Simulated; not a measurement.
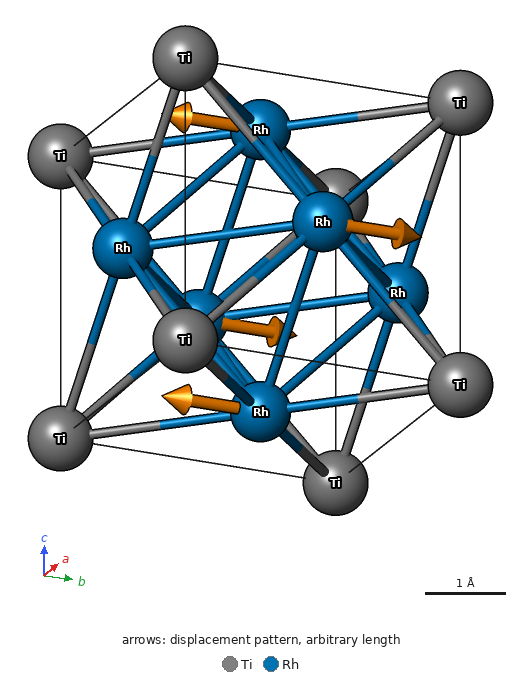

The lowest optical mode of solid TiRh₃, space group Pm-3m (No. 221), at the zone centre. The orange arrows are the displacements of the atoms (eigenvector over the root of the mass), of arbitrary overall length and sign. A ball-and-stick model of the cell of the calculation, seen from a free direction.

Method: DFT PBEsol, scalar-relativistic, plane waves, PAW.

The input:
```yaml
crystal:
  lattice:
    - [3.8022578112, 0.0, 0.0]
    - [0.0, 3.8022578112, 0.0]
    - [0.0, 0.0, 3.8022578112]
  atoms:
    - { symbol: Ti, position: [0.0, 0.0, 0.0] }
    - { symbol: Rh, position: [0.0, 0.5, 0.5] }
    - { symbol: Rh, position: [0.5, 0.0, 0.5] }
    - { symbol: Rh, position: [0.5, 0.5, 0.0] }
basis:
  ecutwfc: 420
kpoints:
  mp_grid: { grid: [12, 12, 12] }
hamiltonian:
  xc: pbesol
scf:
  occupations: { method: fermi_dirac, width: 0.15 }
output:
  eigenvalues: true
phonons:
  method: dfpt
  eigenvectors: true
```

Command:
```bash
dft run input.yaml --threads 1 --pin off --max-ram 3072MiB --backend cpu --events-out ev --progress --plain --runs-dir out
```

The frequencies depend somewhat on the k-mesh and the smearing.

Is this crystal at a minimum with respect to the drawn distortion?

Yes: this softest mode has a real frequency, and so have all others here. That speaks for this wave vector alone: the rest of the zone isn't judged here. This is the T₂u mode (triply degenerate; one member of the set is drawn) at 170 cm⁻¹, the lowest optical level, silent by symmetry (neither infrared- nor Raman-active). The Ti atoms stay at rest; atoms of one kind move against one another, with no net shift of their sublattice.

Run time: a run of the PBEsol phonon calculation behind this took 4.6 min of wall time on one thread of Arm Neoverse V2, with a peak memory of 2.2 GiB. The host was shared with other jobs. The program was a development build.
